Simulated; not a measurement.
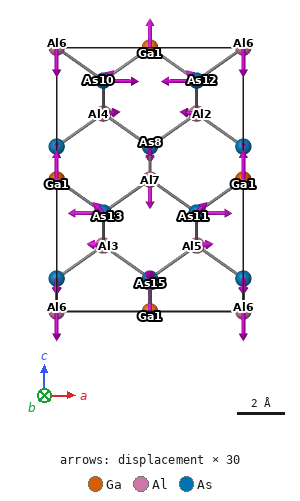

A relaxation of a defect cell of composition Al6GaAs8. The starting structure is drawn; purple arrows show the displacements, magnified 30 times.

Style: ball-and-stick. Shown: the conventional cell (2 times the calculation's cell), along the b axis. Lengths and directions refer to the drawn axes.

Case: Ga after trading places with the vacancy, charge +0, atoms relaxed.

Method: DFT PBEsol, scalar-relativistic, plane waves, PAW. Set-up: plane-wave cutoff 420 eV; k-point mesh 2 × 2 × 2; occupations gaussian; smearing width 0.02 eV; no spin polarisation; atoms relaxed in a fixed cell; force threshold 0.02 eV/Å; at most 60 steps.

**What happened in the run?**

The largest moves, 0.051 Å, are those of As atoms. Largest moves by element: As 0.051 Å, Al 0.043 Å, Ga 0.042 Å. The cell stays as it was. Near-neighbour distances that change, for instance: Al–As 2.458 → 2.475 Å, As–Ga 2.458 → 2.468 Å, Al–As 2.458 → 2.453 Å. Among the angles between lasting bonds that change: As–Al–As 109.5° → 112.4°, As–Ga–As 109.5° → 111.8°. After 2 geometry steps the energy has fallen by 12.3 meV per cell of the calculation. The largest force component goes from 0.082 to 0.017 eV/Å.

Limits of the set-up: the k-point mesh may be coarse for a cell with partly filled bands; the periodic images lie only 8.0 Å apart, so the values are limited by the cell's size.

Cost: the PBEsol relaxation behind this (15 atoms in its input) took 7.7 s of wall time on 4 threads of Intel Xeon Platinum 8488C (Sapphire Rapids), with a peak memory of 1.1 GiB. Launch command: `dft run input.yaml --threads 4 --pin off --max-ram 10240MiB --backend cpu --events-out ev --progress --plain --runs-dir out`. The host was shared, so the time is rough. The program was a development build.
